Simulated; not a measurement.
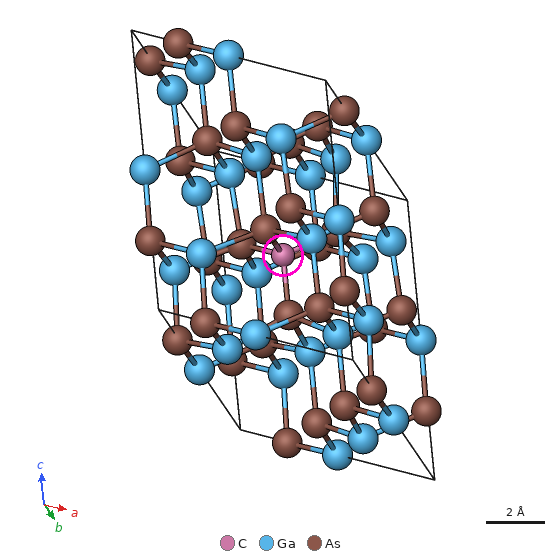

The crystal in a ball-and-stick representation, seen from a general direction. One supercell is framed, with atoms on its boundary repeated. The host is GaAs, in a cell of 32 sites, and the cell carries a charge of +1. A ring marks the defect's site.

Question: Identify the point defect.

Answer: Carbon on a gallium site (a substitutional impurity). It is bonded to four As in a tetrahedral arrangement at about 2.1 Å.

The atoms were relaxed in the host's cell with DFT PBEsol, scalar-relativistic, plane waves, PAW.

Cost: the PBEsol relaxation behind this (32 atoms in its input) took 40 s of wall time on 8 threads of Arm Neoverse V1, with a peak memory of 2.2 GiB. The machine was shared, so the time is rough. The program was a development build.
